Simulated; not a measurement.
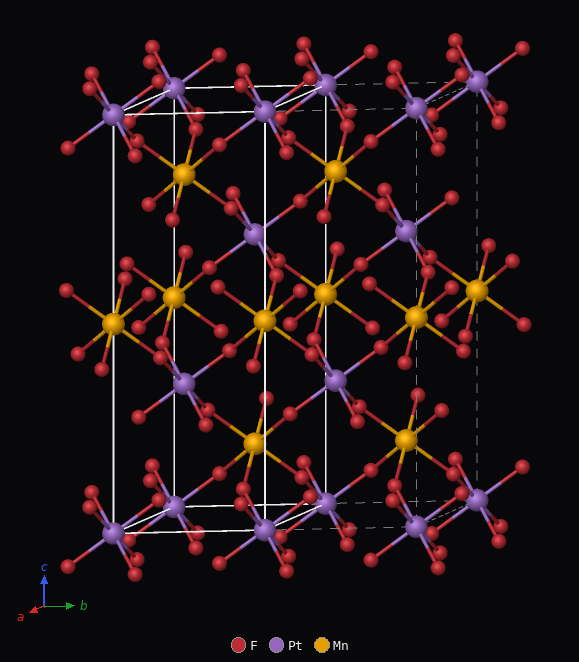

Crystal structure, ball-and-stick style, seen slightly off an axis. The solid box is one conventional unit cell, and 1×2×1 cells are shown. A few atoms beyond the faces are included.

MnPtF6, space group R-3 (No. 148), a = 5.10 Å, b = 5.10 Å, c = 14.26 Å, α = 90.00°, β = 90.00°, γ = 120.00°.

Theory: DFT, PAW plane waves, r2SCAN+U. Numerical settings: a 500 eV plane-wave basis, k-points about 0.37 Å⁻¹ apart, Fermi-Dirac smearing of 0.014 eV, U_eff = 3.81 eV on Mn d, collinear spins. The state is ferromagnetic, in a cell of 8 atoms.

Question: Is the electronic structure metallic or gapped?

Answer: A semiconductor at this level, with a gap of 2.81 eV on the k-mesh (the true edges may lie between mesh points, so the gap can be somewhat smaller).

Question: Which way would the volume go on relaxing?

Answer: The computed pressure is 9.6 GPa (compressed: it would expand).

Provenance: a structure as deposited in the Crystallography Open Database, scaled to 100.6 % of the listed volume; not relaxed. The program was used for an electronic-structure calculation on it.

At this level of theory the cell isn't at rest (compressed, at 10 GPa and force components up to 0.8 eV/Å), so its distances can differ from those at equilibrium, the more so the softer the solid, and its magnetic state may change on relaxation.

The run behind this (8 atoms in its input) took 75 s (wall time) on one thread (processor not recorded). The program was a development build.
